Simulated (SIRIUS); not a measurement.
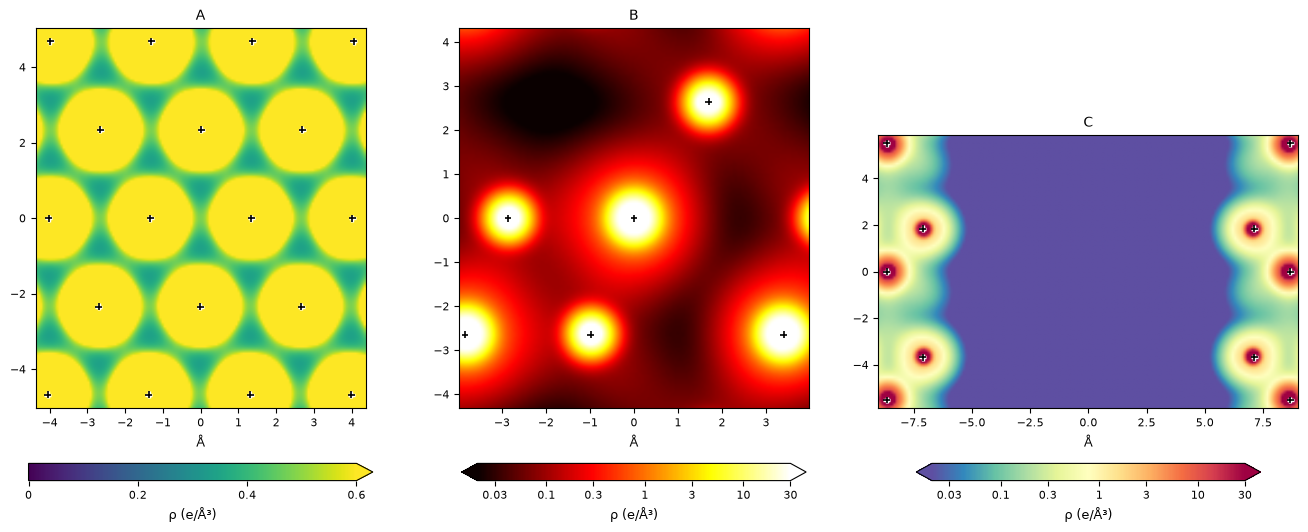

The electron density of 3 systems, each on a plane through atoms (crosses mark nuclei in the plane).

These are results of Kohn-Sham DFT of a periodic cell, PBEsol, all-electron FP-LAPW (SIRIUS 7.12.0), not measurements.

System 1: MoS₂, the (110) plane of the conventional cell. Space group P-6m2; a cell that goes back to a database of computed crystals (as listed there, or changed since), not necessarily the ambient phase.

System 2: Mg₃Sb₂, the (110) plane of the conventional cell. Space group P-3m1; not relaxed (largest force 0.5 eV/Å).

```cif
data_structure
_symmetry_space_group_name_H-M 'P 1'
_symmetry_Int_Tables_number 1
_cell_length_a 4.5820
_cell_length_b 4.5820
_cell_length_c 7.2440
_cell_angle_alpha 90.000
_cell_angle_beta 90.000
_cell_angle_gamma 120.000
_cell_volume 131.71
loop_
_atom_site_label
_atom_site_type_symbol
_atom_site_fract_x
_atom_site_fract_y
_atom_site_fract_z
_atom_site_occupancy
Sb1 Sb 0.66667 0.33333 0.76500 1
Sb2 Sb 0.33333 0.66667 0.23500 1
Mg1 Mg 0.00000 0.00000 0.00000 1
Mg2 Mg 0.66667 0.33333 0.37000 1
Mg3 Mg 0.33333 0.66667 0.63000 1
```

System 3: Ir, the (11̄0) plane of the standardised cell. Space group P-1.

```yaml
crystal:
  lattice:
    - [-0.01032, 0.05354, 3.82431]
    - [3.80710, -0.00774, -0.01032]
    - [0.00129, 1.90483, -1.88539]
  atoms:
    - { symbol: Ir, position: [0.00000, 0.50000, 0.50000] }
    - { symbol: Ir, position: [0.50000, 0.00000, 0.50000] }
```

Match each panel to its system.

Answer. Panel A is system 3, Ir: the plane holds Ir. Ir–Ir (2.68 Å): ρ at the midpoint is about 0.48 e/Å³. Panel B is system 2, Mg₃Sb₂: the plane holds Sb and Mg. Mg–Sb (2.82 Å): ρ at the midpoint is about 0.27 e/Å³. Panel C is system 1, MoS₂: the plane holds Mo and S. Mo–S (2.41 Å): ρ at the midpoint is about 0.6 e/Å³.

Run times: 3 timed runs behind this (PBEsol single point) took 2.7 to 9.7 min of wall time each, on 1 to 2 threads of various AMD EPYC and Arm Neoverse processors. The hosts were shared with other jobs.
